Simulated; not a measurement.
Input

```
crystal:
  lattice:
    - [1.5695940509, 0.9062055478, 5.7960800317]
    - [-1.5695940509, 0.9062055478, 5.7960800317]
    - [0.0, -1.8124110956, 5.7960800317]
  atoms:
    - { symbol: Ta, position: [0.5, 0.5, 0.5] }
    - { symbol: Cu, position: [0.0, 0.0, 0.0] }
    - { symbol: "N", position: [0.1061129121, 0.1061129121, 0.1061129121] }
    - { symbol: "N", position: [0.8938870879, 0.8938870879, 0.8938870879] }
basis:
  ecutwfc: 500
kpoints:
  mp_grid: { grid: [12, 12, 12] }
  band_path:
    path:
      - [[0.0, 0.0, 0.0], [0.5, 0.5, 0.5], [0.81703687, 0.18296313, 0.5]]
      - [[0.5, -0.18296313, 0.18296313], [0.5, 0.0, 0.0], [0.0, 0.0, 0.0], [0.34148157, -0.34148157, 0.0]]
      - [[0.65851843, 0.0, 0.34148157], [0.5, 0.0, 0.5], [0.0, 0.0, 0.0]]
    npoints: 14
hamiltonian:
  xc: r2scan
scf:
  occupations: { method: gaussian, width: 0.02 }
  n_extra_bands: 10
output:
  forces: true
  stress: true
  eigenvalues: true
  populations: true
  dos: { projected: true, de: 0.02, nscf_kmesh: { grid: [18, 18, 18] } }
  bader: true
  write_density: true
  write_potential: true
  elf: true
  volumetric_format: npy
```

Command:

```sh
dft run input.yaml --threads 1 --pin off --max-ram 2560MiB --backend cpu --events-out ev --progress --plain --runs-dir out
```

Below, planes, directions and counts refer to the conventional cell (a = 3.14 Å, b = 3.14 Å, c = 17.39 Å, α = 90.00°, β = 90.00°, γ = 120.00°).

Space group R-3m; computed without spin polarisation.

Level of theory: DFT r2SCAN, scalar-relativistic, plane waves, PAW.

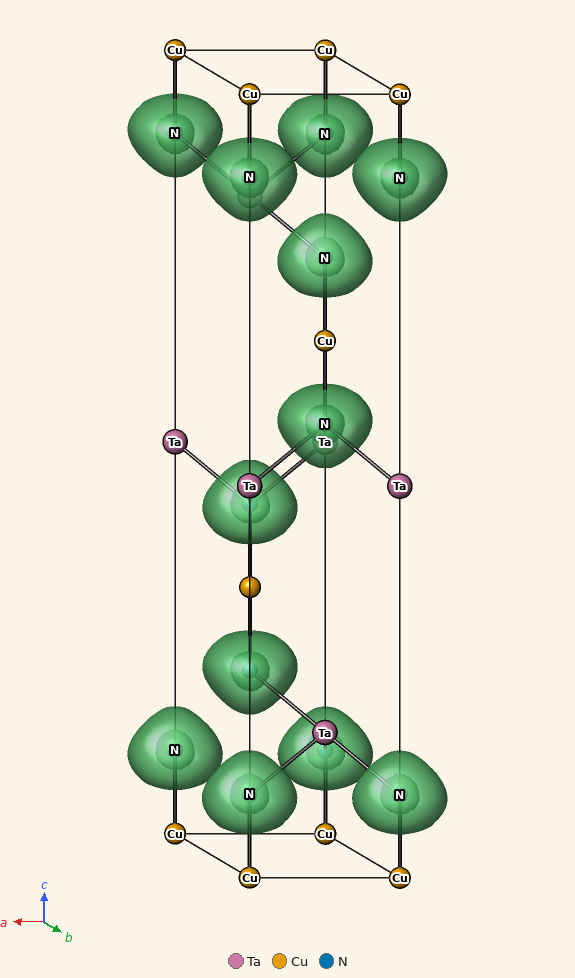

TaCuN2. Isosurface of the electron localisation function at 0.65 (green), seen at an oblique angle. Only the valence region is drawn (cores and ρ < 0.01 e/Å³ removed). Sticks mark near contacts.

Core electrons are frozen (PAW), and the valence fields are smoothed inside the atomic spheres.

Q: What do the ELF domains correspond to?

A: The ELF exceeds this value in six regions wrapped around N (the valence shell of each), counted in one cell of 12 atoms. Regions shared between cells count once. Along the contacts the grid gives the following. Cu–N (1.85 Å): the ELF peaks at about 0.85 in the valence shell of N, 0.6 Å from its nucleus, and is about 0.30 at the midpoint. Ta–N (2.10 Å): the ELF peaks at about 0.80 in the valence shell of N, 0.6 Å from its nucleus, and drops to about 0.25 between the two atoms (no shared electron pair shows on this line).

Q: Does the calculation make it a metal, or give it a gap?

A: It is gapped, with a Kohn–Sham gap of 0.75 eV at the computed k-points, an upper bound to the gap of this method.

Run time: a run of the r2SCAN single point behind this (4 atoms in its input) took 2.1 min on one thread of Intel Xeon Platinum 8375C (Ice Lake). The host was shared with other jobs. The program was a development build.
